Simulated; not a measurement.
MnO

Input

```
crystal:
  lattice:
    - [0.0, 2.22200033, 2.22200033]
    - [2.1775603234, 0.0, 2.22200033]
    - [2.1775603234, 2.22200033, 0.0]
  atoms:
    - { symbol: Mn, position: [0.0, 0.0, 0.0], spin: 4.0 }
    - { symbol: O, position: [0.5, 0.5, 0.5] }
hamiltonian:
  xc: pbe
  pseudopotentials: { kind: paw }
magnetization:
  spin_polarized: true
kpoints:
  mp_grid: { grid: [7, 7, 7] }
scf:
  occupations: { method: fermi_dirac, width: 0.05 }
output:
  forces: true
  stress: true
  eigenvalues: true
  write_density: true
  write_potential: true
  elf: true
  volumetric_format: npy
relax:
  f_tol: 0.01
  max_steps: 40
```

Launched as:

```sh
dft run input.yaml --threads 2 --pin off --max-ram 5632MiB --backend cpu --events-out ev --progress --plain --runs-dir out
```

Below, planes, directions and counts refer to the conventional cell (a = 3.14 Å, b = 3.14 Å, c = 4.36 Å, α = 90.00°, β = 90.00°, γ = 90.00°).

The fields are those of the relaxed geometry.

Space group I4/mmm; spin-polarised.

All numbers below come from Kohn-Sham DFT of a periodic cell, PBE, built-in PAW.

> Predict the valence pseudo-density, electron localisation function and spin density between the atoms.

Mn–O (2.18 Å): ρ is about 0.4 e/Å³ halfway; the ELF peaks at about 0.80 in the valence shell of O, 0.6 Å from its nucleus, and is about 0.15 at the midpoint (no localised pair shows between them).
Mn–O (2.22 Å): ρ at the midpoint is about 0.36 e/Å³; the ELF peaks at about 0.80 in the valence shell of O, 0.6 Å from its nucleus, and is about 0.15 at the midpoint (no shared electron pair shows on this line).
The spin density sits on Mn: +3.9 μB (×2) in one cell of 4 atoms, with smaller moments on O (up to +0.22 μB): parallel moments, as they must be, since the calculation's own cell holds one magnetic site. The cell of the calculation (2 atoms) carries 4.7 μB of net spin moment.

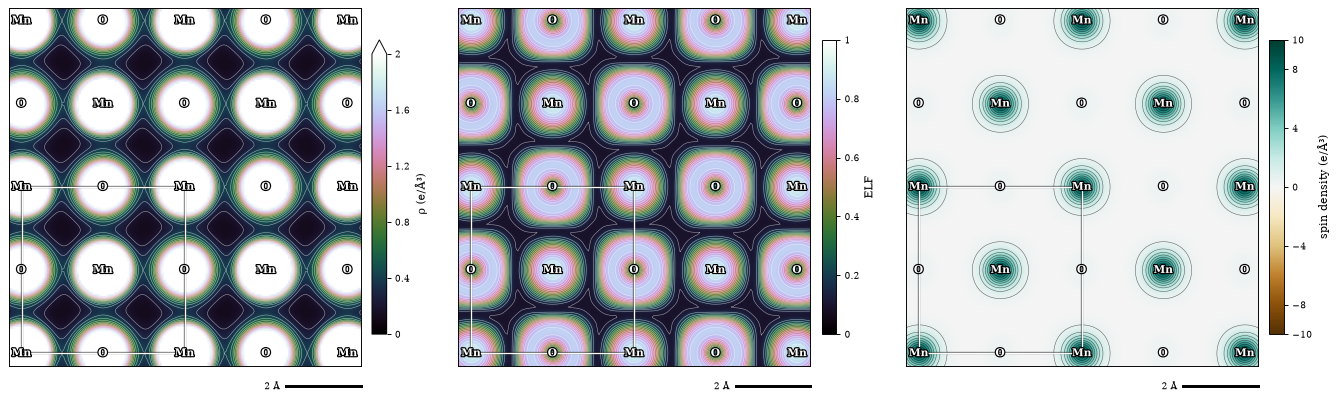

Computed valence pseudo-density, electron localisation function and spin density on the (11̄0) plane of the conventional cell, in this order. 

In a PAW calculation such maps are meaningful between the atoms, not at the nuclei.

Run time: the PBE relaxation behind this (2 atoms in its input) took 2 s (wall time) on 2 threads of Arm Neoverse V1, with a peak memory of 0.3 GiB. The host was shared, and the program was a development build.
